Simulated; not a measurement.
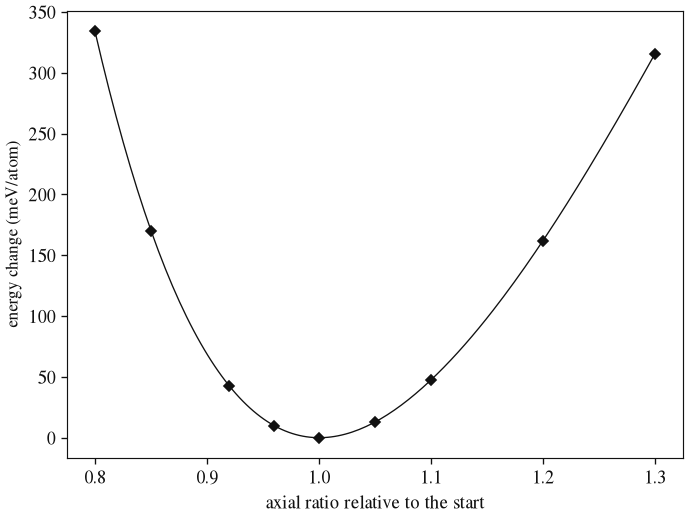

The plot gives the computed energy change against relative axial ratio.

Method: deformation of a crystal at fixed volume, lengths along the axis scaled against those across it, fractional coordinates fixed, by plane-wave density functional theory with PAW datasets, free energies less that of the undisturbed cell, pressure positive in compression; scalar-relativistic. Level: LDA, no spin polarisation.

### For which of these solids was it computed?
A. Si, P6/mmm (No. 191), 14.7 Å³/atom, path axial
B. SnO₂, P4_2/mnm (No. 136), 11.9 Å³/atom, path axial
C. CaF₂, Pmc2_1 (No. 26), 13.2 Å³/atom, path axial

B, SnO₂: energy change from 0 meV/atom to 334 meV/atom. The others give: Si, energy change from 0 meV/atom to 479 meV/atom; CaF₂, energy change from 0 meV/atom to 106 meV/atom.

For CaF₂, limits of the calculation: the atomic fractions, and in a volume scan the shape, are frozen while scaling, which makes layered, chain and framework solids too stiff.

For Si, limits of the calculation: reference crystal is not relaxed; the atomic fractions, and in a volume scan the shape, are frozen while scaling, which makes layered, chain and framework solids too stiff.

For SnO₂, limits of the calculation: the atomic fractions, and in a volume scan the shape, are frozen while scaling, which makes layered, chain and framework solids too stiff.

Cost: 25 of the runs behind this (LDA single point) took 10 to 30 s of wall time each (median 23 s), on one thread of Intel Xeon at 2.5 GHz (Skylake/Cascade Lake). Launch command: `dft run input.yaml --threads 1 --pin off --max-ram 2560MiB --backend cpu --events-out ev --progress --plain --runs-dir out`. The hosts were shared, so the times are rough. The program was a development build.
